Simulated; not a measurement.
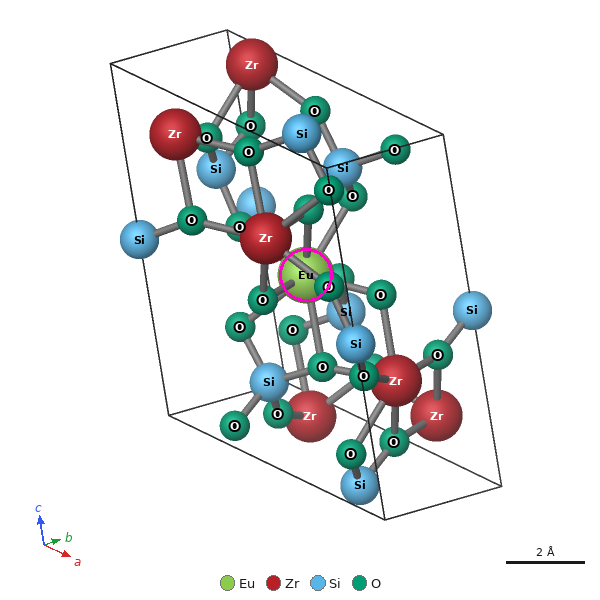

We look at a ball-and-stick model of the crystal slightly off an axis. The supercell is outlined; an atom on or near a face, edge or corner is repeated at each equivalent position. The host is ZrSiO$_{4}$, in a cell of 36 sites, and the cell is neutral. A ring marks the defect's site.

Identify the point defect.

Europium on a zirconium site (a substitutional impurity). It is bonded to eight O at about 2.2 to 2.4 Å. Not all metal-metal contacts are counted.

The atoms were relaxed in the host's cell with DFT PBE+U, scalar-relativistic, plane waves, PAW.

Run time: a run of the PBE+U relaxation behind this (36 atoms in its input) needed 2.3 min of wall time on 8 threads of Arm Neoverse V1, with a peak memory of 3 GiB. The machine was shared, and the program was a development build.
